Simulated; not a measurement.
# Mending a single-point calculation on P

System: P (R-3m, 2 atoms in the cell, total charge +0.5).
Method of run A: DFT, r2SCAN, plane waves, PAW, no spin polarisation.

The structure derives from a Materials Project entry. Some settings of this run were made unusual or wrong on purpose. Text and figures count atoms from 1; the logs count them from 0 in places.

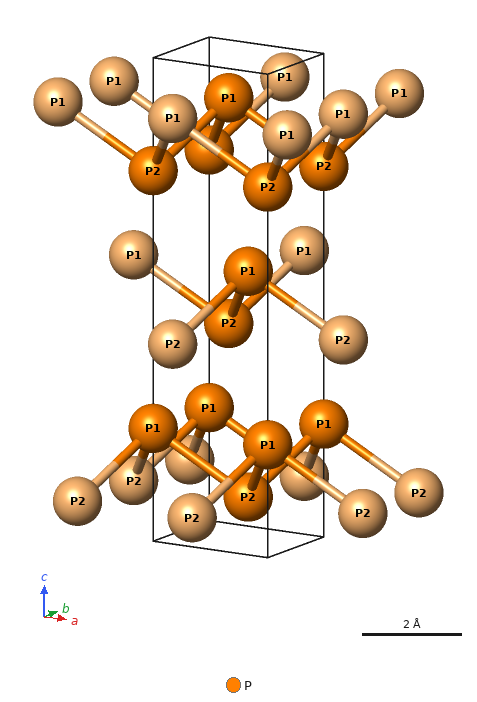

Figure 1. The structure (ball-and-stick view of the cell 3 times as large as that of the calculation, set on its symmetry axes, seen slightly off an axis; neighbours outside the cell are drawn fainter; atoms are numbered from 1 in the order of the input).

**The input, run A**
```yaml
crystal:
  lattice:
    - [1.7579789816, 1.0149696383, 3.2820641319]
    - [-1.7579789816, 1.0149696383, 3.2820641319]
    - [0.0, -2.0299392765, 3.2820641319]
  atoms:
    - { symbol: P, position: [0.2334706797, 0.2334706797, 0.2334706797] }
    - { symbol: P, position: [0.7665293203, 0.7665293203, 0.7665293203] }
basis:
  ecutwfc: 500
kpoints:
  mp_grid: { grid: [15, 15, 15] }
hamiltonian:
  xc: r2scan
scf:
  occupations: { method: gaussian, width: 0.1 }
  max_iter: 80
output:
  forces: true
  eigenvalues: true
  stress: true
total_charge: 0.5
```

Command:
```bash
dft run input.yaml --threads 1 --pin off --max-ram 1331MiB --backend cpu --events-out ev --progress --plain --runs-dir out
```

Hardware: 1 thread of an x86-64 CPU, shared host.

**Output, shortened to warnings, some set-up lines, iterations and results (run A)**
```
Basis set: ecut = 500 eV, 899 PW (Γ), exchange–correlation on 120×120×120 points (64 copies of the dense FFT grid, shifted against one another)
Symmetry: 12 space group operations
k-points: 344 of 3375
Initial density: superposition of atomic densities (neutral atoms scaled as one to the charged cell's electrons: chi_scale 0, normalization atom), corrected by the library's trained network
[...]
SCF iter   1: F=—  HF=-1522.010560 eV  |F-HF|=—  |Δ(HF+E_count)|=         —  Δρ=8.20e-3  dr2=3.72e-2  dr2_τ=7.67e-3  ethr=1.77e-3  ⟨swp⟩=6.8  Hψ=27013  notcnv=0
SCF iter   2: F=—  HF=-1521.999149 eV  |F-HF|=—  |Δ(HF+E_count)|=   1.14e-2  Δρ=4.98e-3  dr2=1.44e-2  dr2_τ=5.60e-5  ethr=3.91e-4  ⟨swp⟩=1.5  Hψ=6180  notcnv=0  defer=14
SCF iter   3: F=—  HF=-1521.994730 eV  |F-HF|=—  |Δ(HF+E_count)|=   4.42e-3  Δρ=5.78e-4  dr2=7.36e-5  dr2_τ=5.02e-6  ethr=1.52e-4  ⟨swp⟩=2.4  Hψ=4446  notcnv=0  defer=14
SCF iter   4: F=—  HF=-1521.994804 eV  |F-HF|=—  |Δ(HF+E_count)|=   7.39e-5  Δρ=1.15e-4  dr2=4.25e-6  dr2_τ=5.45e-8  ethr=7.75e-7  ⟨swp⟩=2.4  Hψ=4910  notcnv=0  defer=14
SCF iter   5: F=-1521.994807 eV  HF=-1521.994807 eV  |F-HF|=4.07e-8  |Δ(HF+E_count)|=   3.01e-6  Δρ=1.30e-5  dr2=7.56e-8  dr2_τ=2.07e-9  ethr=4.47e-8  ⟨swp⟩=2.1  Hψ=4604  …
SCF iter   6: F=-1521.994807 eV  HF=-1521.994807 eV  |F-HF|=1.61e-11  |Δ(HF+E_count)|=   1.91e-8  Δρ=5.53e-7  dr2=1.06e-10  dr2_τ=9.44e-12  ethr=7.96e-10  ⟨swp⟩=6.2  Hψ=20024 …
SCF 1 converged in 6 iterations: F = -1521.994807 eV  dr2 = 1.06e-10
SCF converged after 6 iterations
Free energy (F): -1521.994807 eV
Harris-Foulkes:  -1521.994807 eV  (|F-HF|=1.61e-11)
Internal energy: -1521.991401 eV  (E = F + TS)
E sigma→0 (E₀):  -1521.993104 eV
Entropy (-TS):   -0.003406 eV (-1.703 meV/atom)
Fermi energy:    7.515931 eV
--- Per-component energies (eV) ---
  E_band       = 15.049485
  E_kinetic    = 126.737556
  E_local      = -77.583806  (includes V_loc(G=0)·N_el)
  E_nonlocal   = 63.397080
  E_hartree    = 16.025634
  E_xc         = -109.284266
  E_vxc        = -120.050286  (∫ρ·V_xc dr)
  E_paw        = -1150.709380  (= ΣΔE_a)
  E_vpaw       = -15.106704  (= ΣTr[D̂ρ^β])
  E_aug_tail   = 0.000001  (compensation charges beyond the density's cutoff)
  E_vtau       = 5.604393  (kinetic-family band-sum trace: ∫τ·v_τ [+ j·A + Jᵃ·Aᵃ] dr)
  E_ewald      = -390.392536
  E_core_change = -0.181684  (= ΣΔE_core)
  E_smearing   = -0.003406  (= −TS)
  E_closure    = 0.000000  (closes the sum)
  E_deformation_potential = 6.933413  (in the stress; not in F)
  Σ components = -1521.994807   (vs F -1521.994807, Δ=0.00e0)
--- Forces (eV/Å), atoms counted from 1 ---
  atom   1  P      0.00000000    -0.00000000    -2.01731401
  atom   2  P     -0.00000000     0.00000000     2.01731401
  max |Σ_I F_I| component: 4.44e-16 eV/Å
--- Stress (GPa, compression-positive) ---
       -9.232130      -0.000000      -0.000000
       -0.000000      -9.232130      -0.000000
       -0.000000      -0.000000     -12.469705
  P = ⅓ Tr σ = -10.3113 GPa (-103.113 kbar)
```

**What went wrong, and how is the input to be mended?**

A setting was made wrong on purpose: a charge that the system can't hold (`total_charge`). So large a charge makes the cell unphysical, and its energy depends on the uniform background. The run converged all the same; its numbers are those of the faulty input and shouldn't be used.

A run of the same system that converges differs from this input as follows (lines with − go, lines with + come):
```diff
-  max_iter: 80
-total_charge: 0.5
```

**Output, shortened to warnings, some set-up lines, iterations and results (run B)**
```
Basis set: ecut = 500 eV, 899 PW (Γ), exchange–correlation on 120×120×120 points (64 copies of the dense FFT grid, shifted against one another)
Symmetry: 12 space group operations
k-points: 344 of 3375
Initial density: superposition of atomic densities (neutral atoms: chi_scale 0, normalization atom), corrected by the library's trained network
[...]
SCF iter   1: F=—  HF=-1517.946424 eV  |F-HF|=—  |Δ(HF+E_count)|=         —  Δρ=5.19e-3  dr2=7.06e-3  dr2_τ=6.51e-3  ethr=1.77e-3  ⟨swp⟩=6.8  Hψ=27096  notcnv=0
SCF iter   2: F=—  HF=-1517.966232 eV  |F-HF|=—  |Δ(HF+E_count)|=   1.98e-2  Δρ=3.42e-3  dr2=3.04e-3  dr2_τ=5.08e-5  ethr=7.06e-5  ⟨swp⟩=2.3  Hψ=8957  notcnv=0  defer=3
SCF iter   3: F=—  HF=-1517.966671 eV  |F-HF|=—  |Δ(HF+E_count)|=   4.39e-4  Δρ=5.08e-4  dr2=1.09e-4  dr2_τ=4.25e-6  ethr=3.04e-5  ⟨swp⟩=2.0  Hψ=4479  notcnv=0  defer=3
SCF iter   4: F=—  HF=-1517.966672 eV  |F-HF|=—  |Δ(HF+E_count)|=   9.56e-7  Δρ=2.22e-4  dr2=1.41e-5  dr2_τ=1.38e-6  ethr=1.09e-6  ⟨swp⟩=2.1  Hψ=4621  notcnv=0  defer=3
SCF iter   5: F=—  HF=-1517.966678 eV  |F-HF|=—  |Δ(HF+E_count)|=   5.74e-6  Δρ=4.99e-5  dr2=8.71e-7  dr2_τ=1.59e-8  ethr=1.41e-7  ⟨swp⟩=2.1  Hψ=4730  notcnv=0  defer=3
SCF iter   6: F=—  HF=-1517.966678 eV  |F-HF|=—  |Δ(HF+E_count)|=   2.40e-7  Δρ=1.69e-5  dr2=1.05e-7  dr2_τ=1.65e-9  ethr=1.00e-9  ⟨swp⟩=8.4  Hψ=18747  notcnv=0
SCF iter   7: F=-1517.966678 eV  HF=-1517.966678 eV  |F-HF|=1.64e-9  |Δ(HF+E_count)|=   3.80e-8  Δρ=3.34e-6  dr2=3.94e-9  dr2_τ=7.41e-11  ethr=1.00e-9  ⟨swp⟩=4.3  Hψ=9521  …
SCF 1 converged in 7 iterations: F = -1517.966678 eV  dr2 = 3.94e-9
SCF converged after 7 iterations
Free energy (F): -1517.966678 eV
Harris-Foulkes:  -1517.966678 eV  (|F-HF|=1.64e-9)
Internal energy: -1517.965289 eV  (E = F + TS)
E sigma→0 (E₀):  -1517.965984 eV
Entropy (-TS):   -0.001389 eV (-0.695 meV/atom)
Fermi energy:    8.759424 eV
--- Per-component energies (eV) ---
  E_band       = 18.295376
  E_kinetic    = 136.020012
  E_local      = -79.940809  (includes V_loc(G=0)·N_el)
  E_nonlocal   = 65.722978
  E_hartree    = 17.106405
  E_xc         = -115.065351
  E_vxc        = -128.217666  (∫ρ·V_xc dr)
  E_paw        = -1151.234306  (= ΣΔE_a)
  E_vpaw       = -15.503814  (= ΣTr[D̂ρ^β])
  E_aug_tail   = 0.000001  (compensation charges beyond the density's cutoff)
  E_vtau       = 6.002284  (kinetic-family band-sum trace: ∫τ·v_τ [+ j·A + Jᵃ·Aᵃ] dr)
  E_ewald      = -390.392536
  E_core_change = -0.181684  (= ΣΔE_core)
  E_smearing   = -0.001389  (= −TS)
  E_closure    = 0.000000  (closes the sum)
  Σ components = -1517.966678   (vs F -1517.966678, Δ=0.00e0)
--- Forces (eV/Å), atoms counted from 1 ---
  atom   1  P      0.00000000    -0.00000000    -1.55348487
  atom   2  P     -0.00000000     0.00000000     1.55348487
  max |Σ_I F_I| component: 0.00e0 eV/Å
--- Stress (GPa, compression-positive) ---
       -7.098780      -0.000000      -0.000000
       -0.000000      -7.098780      -0.000000
       -0.000000      -0.000000     -13.121739
  P = ⅓ Tr σ = -9.1064 GPa (-91.064 kbar)
```

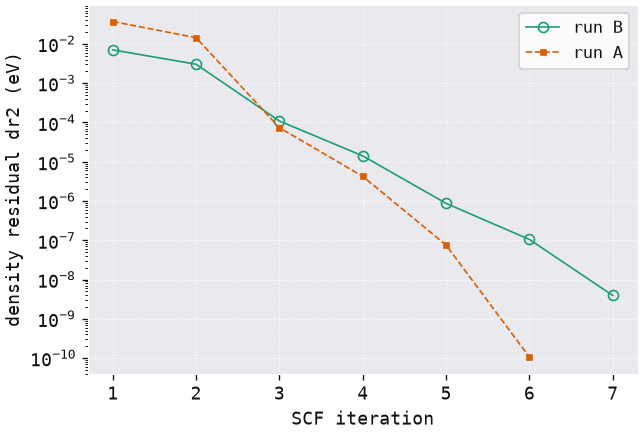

Figure 2. Convergence of the two runs: density residual dr2 against the SCF iteration. Run B takes 7 iterations in all, and run A takes 6.

**The two runs side by side**

| quantity | run A | run B |
| --- | --- | --- |
| outcome | converged | converged |
| free energy per atom (eV) | −760.9974 | −758.9833 |
| energy per atom, smearing taken to zero (eV) | −760.9966 | −758.9830 |
| gap on the mesh (eV) | 0.00 | 0.00 |
| pressure (GPa) | −10.31 | −9.11 |
| largest force (eV/Å) | 2.017 | 1.553 |
| SCF iterations | 6 | 7 |
| irreducible k-points | 344 | 344 |
| plane waves at Γ | 899 | 899 |
| wall time (shared host) | 28 s | 31 s |

The total energies belong to different systems, so their difference says nothing on which is more stable or more accurate. The pressure goes from −10.31 to −9.11 GPa. The largest force goes from 2.017 to 1.553 eV/Å. A charged cell is computed with a uniform neutralising background, so its energy and pressure depend on the cell and aren't those of a real crystal. The SCF takes 7 iterations against 6.
